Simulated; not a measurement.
## A series of single points on SnO

System: SnO (C2, 4 atoms in the cell).
Method: DFT PBE+D3(BJ), scalar-relativistic, plane waves, PAW, no spin polarisation.

The 7 runs differ only in the geometry, by a shift of atoms along one path in a fixed cell. The shift s is measured from run 4: O3 moves along the Cartesian direction (−0.71, −0.71, 0.00). The structure derives from an entry of the Crystallography Open Database.

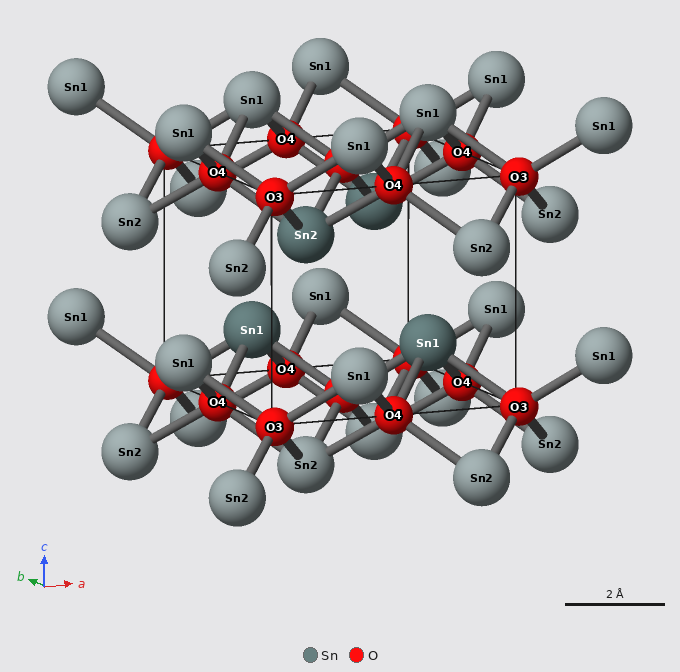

Figure 1. The structure of run 4 (ball-and-stick view of the cell 2 times as large as that of the calculation, set on its symmetry axes, seen slightly off an axis; neighbours outside the cell are drawn fainter; atoms are numbered from 1 in the order of the input).

**Input of run 4**
```yaml
crystal:
  lattice:
    - [3.837096323, 0.0, 0.0]
    - [0.0, 3.837096323, 0.0]
    - [0.0, 0.0, 4.7621286275]
  atoms:
    - { symbol: Sn, position: [0.0, 0.5, 0.2432422108] }
    - { symbol: Sn, position: [0.5, 0.0, 0.7567577892] }
    - { symbol: O, position: [-0.0311067575, -0.0311067575, 0.0] }
    - { symbol: O, position: [0.5, 0.5, 0.0] }
basis:
  ecutwfc: 420
kpoints:
  mp_grid: { grid: [12, 12, 10] }
hamiltonian:
  xc: pbe
  dispersion: d3bj
scf:
  occupations: { method: gaussian, width: 0.15 }
output:
  forces: true
  stress: true
  eigenvalues: true
```

Command:
```bash
dft run input.yaml --threads 1 --pin off --max-ram 2560MiB --backend cpu --events-out ev --progress --plain --runs-dir out
```

Run 5 differs from it as follows:
```diff
-    - { symbol: O, position: [-0.0311067575, -0.0311067575, 0.0] }
+    - { symbol: O, position: [-0.051838453, -0.051838453, 0.0] }
```

**Results, with one run withheld**

| run | shift s of O3 (Å) | free energy per atom, from the lowest run given (meV) | pressure (GPa) | force along the path (eV/Å) |
| --- | --- | --- | --- | --- |
| 1 | −0.6188 | 210.43 | 6.00 | 4.133 |
| 2 | −0.1125 | 0.00 | 0.09 | −0.430 |
| 3 | −0.0563 | 9.10 | 0.37 | −0.868 |
| 4 | 0.0000 | 24.52 | 0.84 | −1.326 |
| 5 | 0.1125 | ? | ? | ? |
| 6 | 0.1687 | 112.17 | 3.37 | −2.885 |
| 7 | 0.2250 | 156.96 | 4.59 | −3.487 |

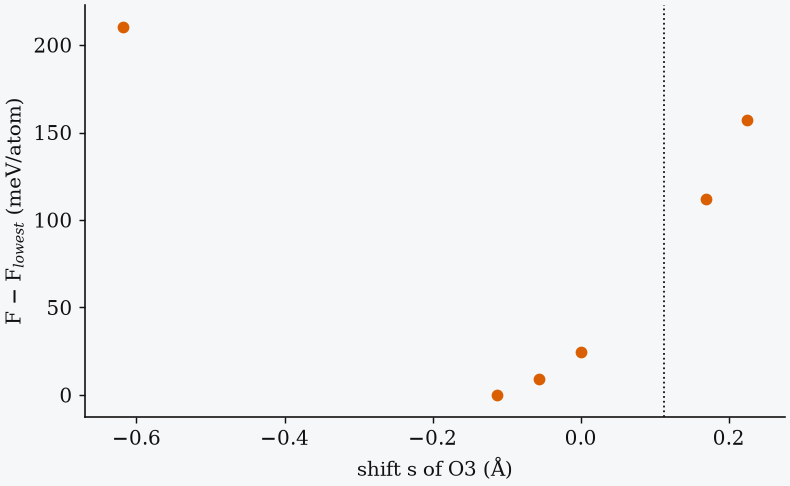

Figure 2. Free energy per atom of the runs given; the dotted line marks run 5.

Estimate the energy of run 5 from the others.

A cubic polynomial in the coordinate, fitted to the 6 runs given, misses them by at most 0.49 meV per atom. With x = s + 0.0657, it reads F = 6.955 + 192.25 x + 1076.6 x² + 115.63 x³ (meV per atom). At run 5 it gives 76.06 meV per atom, and the run itself gives 75.60. The slope of the fit gives a force −dF/ds of −2.348 eV/Å along the path (summed over the atoms that move), and the printed forces give −2.328 eV/Å. The fit has its minimum at s = −0.1563 Å.

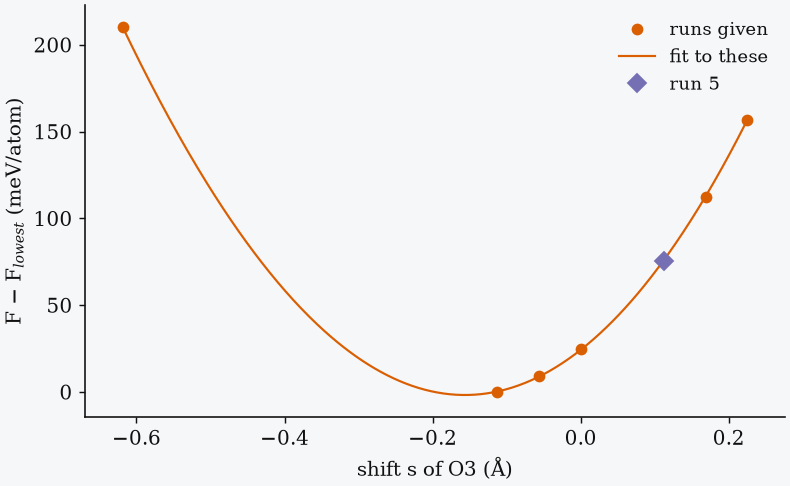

Figure 3. The fit and the withheld run.

**Output, shortened to warnings, some set-up lines, iterations and results (run 5)**
```
Basis set: ecut = 420 eV, 1359 PW (Γ), exchange–correlation on 54×54×64 points (8 copies of the dense FFT grid, shifted against one another)
Symmetry: 2 space group operations
k-points: 398 of 1440 (time reversal used)
Initial density: superposition of atomic densities (neutral atoms: chi_scale 0, normalization atom), corrected by the library's trained network
[...]
SCF iter   1: F=—  HF=-13183.995260 eV  |F-HF|=—  |Δ(HF+E_count)|=         —  Δρ=1.57e-3  dr2=1.07e-3  ethr=1.77e-3  ⟨swp⟩=5.6  Hψ=42293  notcnv=0
SCF iter   2: F=—  HF=-13183.995304 eV  |F-HF|=—  |Δ(HF+E_count)|=   4.39e-5  Δρ=9.23e-4  dr2=6.18e-4  ethr=2.68e-6  ⟨swp⟩=2.1  Hψ=20742  notcnv=0
SCF iter   3: F=—  HF=-13183.995581 eV  |F-HF|=—  |Δ(HF+E_count)|=   2.77e-4  Δρ=5.25e-4  dr2=1.57e-4  ethr=1.54e-6  ⟨swp⟩=2.2  Hψ=13535  notcnv=0
SCF iter   4: F=—  HF=-13183.995587 eV  |F-HF|=—  |Δ(HF+E_count)|=   5.84e-6  Δρ=1.48e-4  dr2=2.02e-5  ethr=3.94e-7  ⟨swp⟩=2.0  Hψ=12744  notcnv=0
SCF iter   5: F=—  HF=-13183.995656 eV  |F-HF|=—  |Δ(HF+E_count)|=   6.93e-5  Δρ=6.90e-5  dr2=4.86e-6  ethr=5.05e-8  ⟨swp⟩=2.9  Hψ=17547  notcnv=0
SCF iter   6: F=—  HF=-13183.995657 eV  |F-HF|=—  |Δ(HF+E_count)|=   6.17e-7  Δρ=5.49e-5  dr2=2.01e-6  ethr=1.22e-8  ⟨swp⟩=2.0  Hψ=12370  notcnv=0
SCF iter   7: F=—  HF=-13183.995657 eV  |F-HF|=—  |Δ(HF+E_count)|=   1.13e-7  Δρ=2.25e-5  dr2=3.99e-7  ethr=5.03e-9  ⟨swp⟩=2.0  Hψ=12528  notcnv=0
SCF iter   8: F=-13183.995657 eV  HF=-13183.995657 eV  |F-HF|=2.68e-8  |Δ(HF+E_count)|=   1.01e-7  Δρ=5.19e-6  dr2=2.18e-8  ethr=2.50e-10  ⟨swp⟩=4.0  Hψ=41037  notcnv=0
SCF 1 converged in 8 iterations: F = -13183.995657 eV  dr2 = 2.18e-8
SCF converged after 8 iterations
Free energy (F): -13183.995657 eV
Harris-Foulkes:  -13183.995657 eV  (|F-HF|=2.68e-8)
Internal energy: -13183.994434 eV  (E = F + TS)
E sigma→0 (E₀):  -13183.995045 eV
Entropy (-TS):   -0.001223 eV (-0.306 meV/atom)
Fermi energy:    9.997723 eV
--- Per-component energies (eV) ---
  E_band       = -184.083498
  E_kinetic    = 724.602272
  E_local      = -2633.198239  (includes V_loc(G=0)·N_el)
  E_nonlocal   = 32.283514
  E_hartree    = 1427.637480
  E_xc         = -913.071949
  E_vxc        = -380.789966  (∫ρ·V_xc dr)
  E_paw        = -8589.201876  (= ΣΔE_a)
  E_vpaw       = -782.260719  (= ΣTr[D̂ρ^β])
  E_aug_tail   = 0.004810  (compensation charges beyond the density's cutoff)
  E_ewald      = -3232.111373
  E_disp       = -0.939072  (pairwise vdW)
  E_smearing   = -0.001223  (= −TS)
  E_closure    = -0.000000  (closes the sum)
  Σ components = -13183.995657   (vs F -13183.995657, Δ=0.00e0)
--- Forces (eV/Å), atoms counted from 1 ---
  atom   1  Sn    -0.11439675    -0.58917363     0.25085521
  atom   2  Sn    -0.58917363    -0.11439675    -0.25085521
  atom   3  O      1.64638649     1.64638649     0.00000000
  atom   4  O     -0.94282400    -0.94282400     0.00000000
  max |Σ_I F_I| component: 7.88e-6 eV/Å
--- Stress (GPa, compression-positive) ---
        2.809636       1.120997       1.835662
        1.120997       2.809636      -1.835662
        1.835662      -1.835662       1.391043
  P = ⅓ Tr σ = 2.3368 GPa (23.368 kbar)
```

Cost: 7 timed runs behind this (PBE+D3(BJ) single point; inputs of 4 atoms) needed 28 to 53 s of wall time each (median 30 s), on one thread of Arm Neoverse V2 or Intel Xeon 6975P-C (Granite Rapids). The hosts were shared, and the program was a development build.
